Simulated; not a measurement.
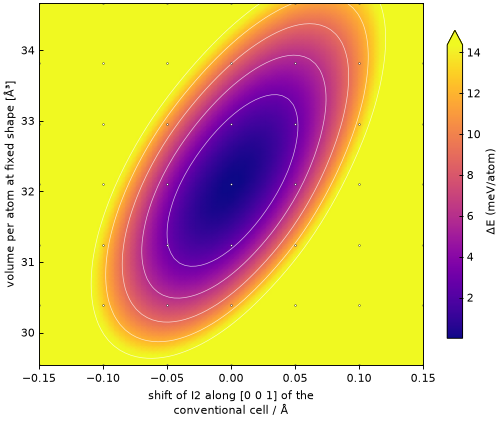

MgI2 (P-3m1, No. 164; 3 atoms in the cell). The energy is mapped over a free internal coordinate and the cell. The first coordinate is: shift of I2 along [0 0 1] of the conventional cell, Cartesian (0 0 1), its symmetry partners moved as symmetry demands (measured in the relaxed cell); the second: volume per atom at fixed shape. Nothing is relaxed (all other coordinates fixed). The scan uses a 7 × 7 grid. Points are written as (first, second). Energies are in meV/atom, from the lowest grid point. All numbers below come from an electronic-structure code, DFT LDA, scalar-relativistic, plane waves, PAW. Settings: cutoff 520 eV, k-mesh 6×6×4 in the order of the run's cell vectors, gaussian smearing 0.05 eV, no spin polarisation.

Drawn: a smooth colour map with a few white contour lines, dots at the grid points, one colour for all values above the top of the scale. Between grid points the surface is interpolated.

Q: Estimate the position of the minimum and the force constants in these coordinates.

A: The interpolated minimum is at the first coordinate ≈ 0.000 Å, volume per atom at fixed shape ≈ 32.10 Å³. The curvatures there are about 11 eV/Å² and 0.02 eV/(Å³)², with a cross term of about −0.3 eV/(Å·Å³) (per cell of 3 atoms). Round the minimum the valley is strongly tilted: raising the first coordinate shifts the best value of volume per atom at fixed shape upwards (coupling k₁₂/√(k₁₁k₂₂) about −0.6).

The run behind this (3 atoms in its input) needed 3.7 min of wall time on one thread of Arm Neoverse V1. Command: `dft run input.yaml --threads 1 --pin off --max-ram 2048MiB --backend cpu --events-out ev --progress --plain --runs-dir out`. The host was shared with other jobs. The program was a development build.
